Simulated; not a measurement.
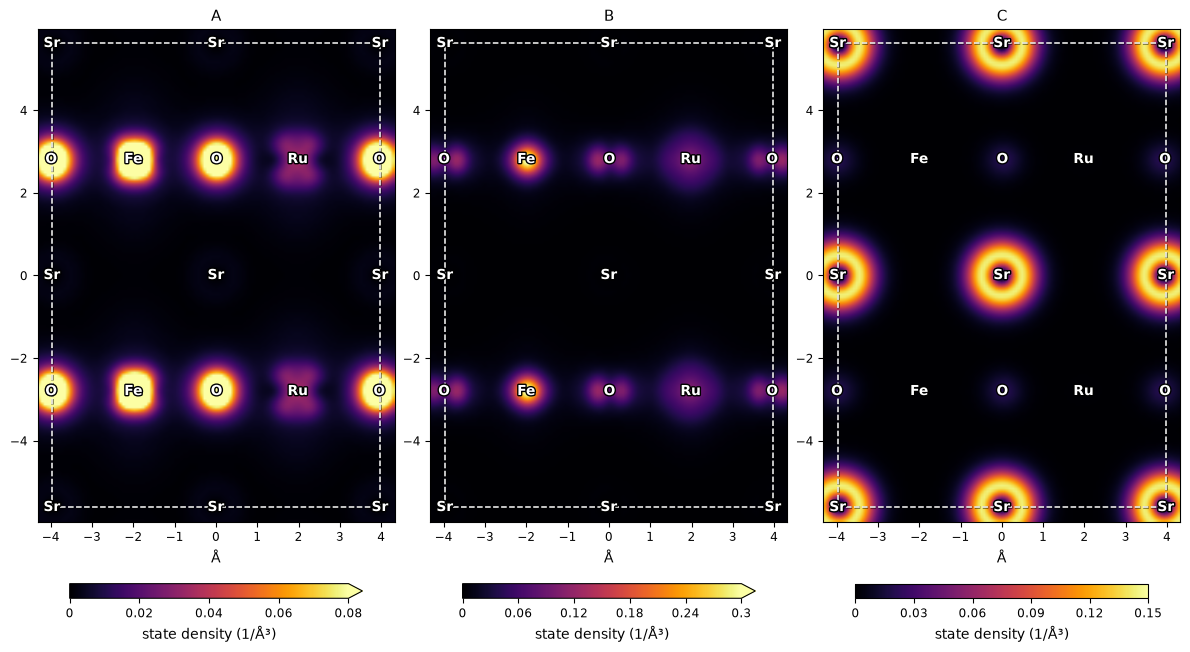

Sr₂FeRuO₆: densities of the states in three energy windows, on the (101) plane of the conventional cell.

Space group Fm-3m; not relaxed (largest force 0.3 eV/Å); the calculation finds a residual pressure of about −2 GPa at this fixed cell; spin-polarised. Net moment 2.0 μB in the 10-atom cell of the calculation; other magnetic orders weren't tried. The cell comes from a database of computed structures, not from a measurement.

Method: DFT PBE, scalar-relativistic, plane waves, PAW.

In a PAW calculation such maps are meaningful between the atoms, not at the nuclei.

The windows, about the valence-band maximum, are −16.1 to −15.4 eV, −7.2 to −4.8 eV and −4.8 to −2.3 eV. Which panel shows which?

Panel A: −4.8 to −2.3 eV, the middle third of the upper valence band, mainly O 2p (75 %) and Fe 3d (15 %).
Panel B: −7.2 to −4.8 eV, the lower third of the upper valence band, mainly O 2p (55 %), Ru 4d (25 %) and Fe 3d (15 %).
Panel C: −16.1 to −15.4 eV, a separate group of bands (semicore or deep states), mainly Sr 4p (90 %).
The characters are Löwdin shares on a minimal set of atomic orbitals.

Time and hardware: of two timed runs behind this (inputs of 10 atoms), the shorter took 15 s of wall time and the longer 93 s, on 2 threads of Arm Neoverse N1. Launch command: `dft run input.yaml --threads 2 --pin off --max-ram 4096MiB --backend cpu --events-out ev --progress --plain --runs-dir out`. The hosts were shared with other jobs. The program was a development build.
